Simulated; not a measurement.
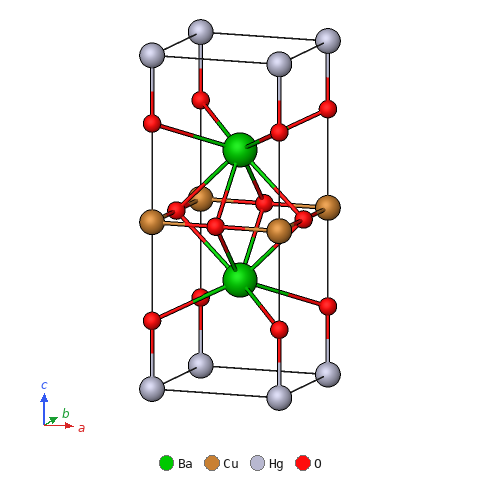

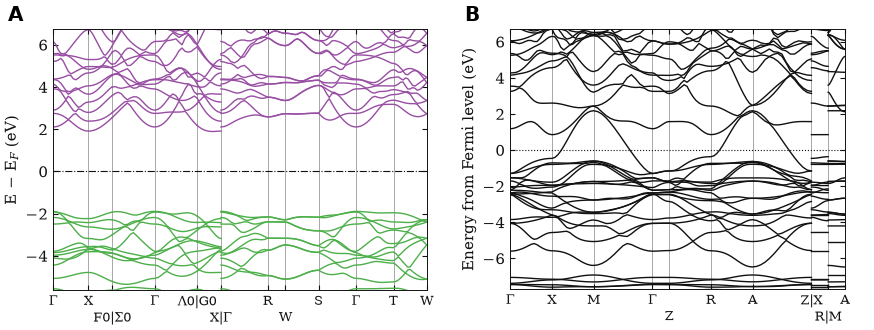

The first picture shows a structure, the second two computed band structures of different materials (energies from the Fermi level, put mid-gap where there is a gap). The structure was calculated with DFT PBE, scalar-relativistic, plane waves, PAW, no spin polarisation.

Which plot belongs to the structure shown?

B. The structure is Ba$_{2}$CuHgO$_{4}$, space group P4/mmm (No. 123), 8 atoms in the cell, and the calculation gives a metal. The other plot: A is BeI$_{2}$, space group Ibam, 6 atoms in the cell (PBE+D3(BJ), gap 3.8 eV).

Cost: of two timed runs behind this, the shorter took 1.8 min of wall time and the longer 6.5 min, on 1 to 2 threads of Arm Neoverse V1 or Intel Xeon at 2.5 GHz (Skylake/Cascade Lake). Shared hosts; development build.
